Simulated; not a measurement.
BiSe (slab)

Input file:

```
crystal:
  lattice:
    - [4.3491556738, 0.0, 0.0]
    - [-2.1745778369, 3.7664792985, 0.0]
    - [0.0, 0.0, 28.5544764602]
  atoms:
    - { symbol: Bi, position: [0.6666666667, 0.3333333333, 0.26265584] }
    - { symbol: Se, position: [0.3333333333, 0.6666666667, 0.3203859389] }
    - { symbol: Bi, position: [0.0, 0.0, 0.3906224585] }
    - { symbol: Se, position: [0.6666666667, 0.3333333333, 0.4396349591] }
    - { symbol: Se, position: [0.3333333333, 0.6666666667, 0.5603650409] }
    - { symbol: Bi, position: [0.0, 0.0, 0.6093775415] }
    - { symbol: Se, position: [0.6666666667, 0.3333333333, 0.6796140611] }
    - { symbol: Bi, position: [0.3333333333, 0.6666666667, 0.73734416] }
basis:
  ecutwfc: 420
kpoints:
  mp_grid: { grid: [9, 9, 1] }
hamiltonian:
  xc: pbe
scf:
  occupations: { method: gaussian, width: 0.1 }
output:
  forces: true
  stress: true
  eigenvalues: true
  write_density: true
  write_potential: true
  elf: true
  volumetric_format: npy
efield:
  axis: 3
  dipole_correction: true
  ramp_width: 0.04
```

Run with:

```sh
dft run input.yaml --threads 1 --pin off --max-ram 2560MiB --backend cpu --events-out ev --progress --plain --runs-dir out
```

Level of theory: DFT PBE, scalar-relativistic, plane waves, PAW.

Question: Predict the valence pseudo-density and electron localisation function between the atoms.

Answer: Bi–Se (2.87 Å): ρ is about 0.32 e/Å³ halfway; the ELF is about 0.45 at the midpoint and 0.35 at its lowest between the atoms.
Bi–Se (3.00 Å): ρ is about 0.25 e/Å³ halfway; the ELF is about 0.40 at the midpoint.
Bi–Se (3.21 Å): ρ at the midpoint is about 0.17 e/Å³; the ELF is about 0.25 at the midpoint.

Question: Does the calculation make it a metal, or give it a gap?

Answer: It has no gap at the Fermi level at this level of theory.

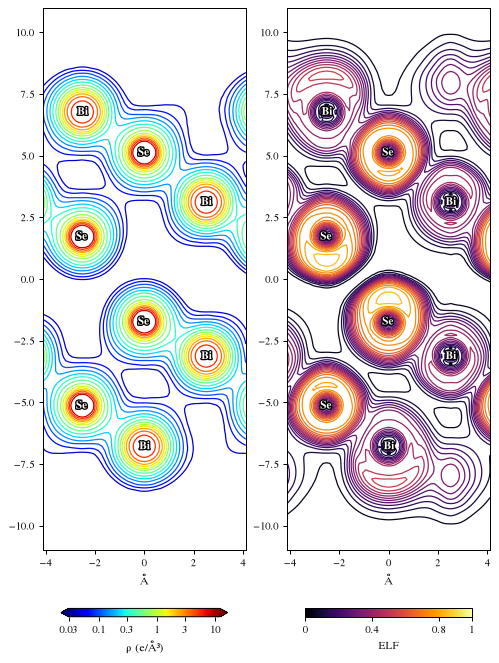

Computed valence pseudo-density and electron localisation function on the (110) plane of the calculation cell, a cut from vacuum to vacuum, in this order. 

In a PAW calculation such maps are meaningful between the atoms, not at the nuclei.

Timing: the PBE single point behind this (8 atoms in its input) took 85 s of wall time on one thread of Intel Xeon at 2.5 GHz (Skylake/Cascade Lake), with a peak memory of 0.77 GiB. The host was shared with other jobs. The program was a development build.
